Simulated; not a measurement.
Read the following structure.

```xyz
30
Lattice="5.5124 0.0000 0.0000 -2.7562 4.7739 0.0000 0.0000 0.0000 14.5371" Properties=species:S:1:pos:R:3 pbc="T T T"
In    2.7562    1.5913    6.9180
In    0.0000    0.0000    5.1962
In    2.7562    1.5913    2.7734
In    0.0000    3.1826    4.4952
O     0.8154    1.4124    3.6343
O    -1.9408    3.3615    3.6343
O     3.8816    0.0000    3.6343
O    -0.8154    1.7702    6.0571
O     1.6309    3.1826    6.0571
O    -0.8154    4.5950    6.0571
In    0.0000    3.1826   11.7637
In    2.7562    1.5913   10.0419
In    0.0000    3.1826    7.6191
In    0.0000    0.0000    9.3409
O     3.5717    3.0037    8.4800
O     3.5717    0.1789    8.4800
O     1.1253    1.5913    8.4800
O     1.9408    3.3615   10.9028
O     1.6309    0.0000   10.9028
O    -0.8154    1.4124   10.9028
In    0.0000    0.0000    2.0723
In    0.0000    3.1826    0.3505
In    0.0000    0.0000   12.4648
In    2.7562    1.5913   14.1865
O     0.8154    4.5950   13.3257
O     0.8154    1.7702   13.3257
O    -1.6309    3.1826   13.3257
O     1.9408    0.1789    1.2114
O     4.3871    1.5913    1.2114
O     1.9408    3.0037    1.2114
```

Question: Give a crystallographic description of this input.

Answer: Composition: In$_{2}$O$_{3}$. It is rhombohedral (trigonal R), space group R-3c (No. 167). In terms of structure types, this is corundum. It has 30 atoms to the cell (12 In, 18 O). Each In atom has six O in a distorted octahedral arrangement at 2.13 to 2.26 Å around it. Every O atom has four In at 2.13 to 2.26 Å as neighbours. Not all metal-metal contacts are counted. The bonds build a three-dimensional framework.

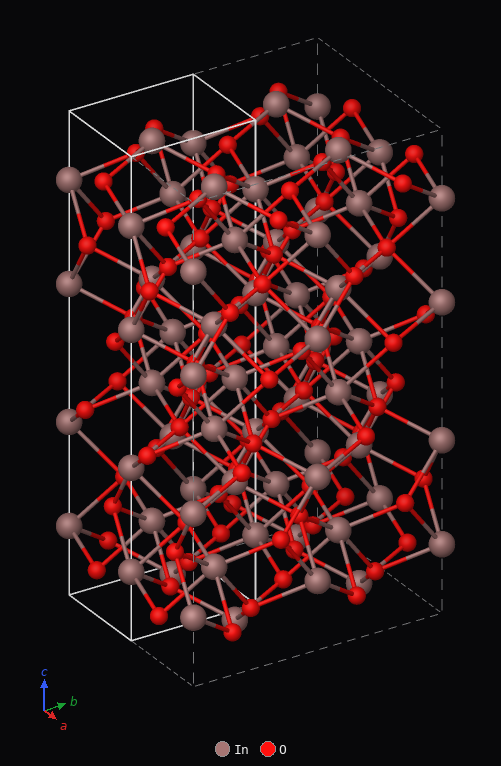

The figure gives a ball-and-stick picture of the atoms, viewed slightly off an axis. Shown are 2×2×1 repeats of the conventional unit cell, one of them outlined in solid lines.

Its origin is a structure listed in the Materials Project. Earlier steps of the study may have refined or changed the cell and positions. It was run through an electronic-structure code as a DFT input.

The run behind this (10 atoms in its input) took 7.4 s of wall time on 8 threads of Arm Neoverse V2, with a peak memory of 0.7 GiB. The command was `dft run input.yaml --threads 8 --pin off --max-ram 16384MiB --backend cpu --events-out ev --progress --plain --runs-dir out`. The host was shared with other jobs. The program was a development build.
